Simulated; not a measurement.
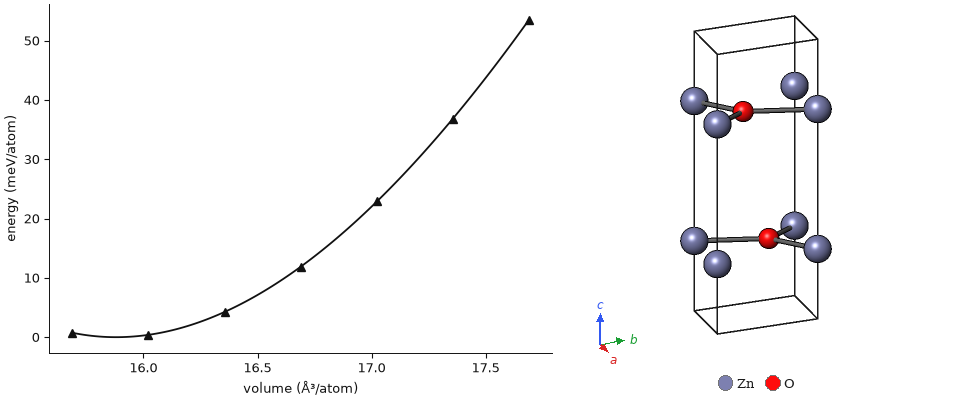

The plot gives the computed energy against volume for ZnO, space group P6_3/mmc (No. 194). The conventional cell is drawn beside the plot.

Structure:
```
CELL_PARAMETERS angstrom
3.28797 0.00000 0.00000
-1.64398 2.84746 0.00000
0.00000 0.00000 7.13044
ATOMIC_POSITIONS crystal
Zn 0.00000 0.00000 0.25000
Zn 0.00000 0.00000 0.75000
O 0.66667 0.33333 0.75000
O 0.33333 0.66667 0.25000
```

Method: plane-wave DFT, no spin polarisation; energies at scaled volumes of the given cell, shape and fractions fixed, counted from the fit's minimum, third-order Birch-Murnaghan fit. Level: PBEsol.

- k mesh: 9×9×4
- occupations: Fermi–Dirac
- smearing width: 0.05 eV
- potentials: built-in PAW
- wave cutoff: 420 eV
- density cutoff: 1680 eV

From this curve and the settings, what does the calculation give for the pressure at the same points?

The pressure falls from 1.27 GPa at volume 15.69 Å³/atom to −8.60 GPa at 17.69 Å³/atom, and changes sign near 15.89 Å³/atom.

```csv
volume (Å³/atom),pressure (GPa)
15.69,1.27
16.02,-0.88
16.36,-2.79
16.69,-4.50
17.02,-6.02
17.36,-7.38
17.69,-8.60
```

Note: the atomic fractions, and in a volume scan the shape, are frozen while scaling, which makes layered, chain and framework solids too stiff.

Cost: a run of the PBEsol equation of state behind this (4 atoms in its input) needed 18 s of wall time on one thread of Intel Xeon at 2.3 GHz. The host was shared, so the time is rough. The program was a development build.
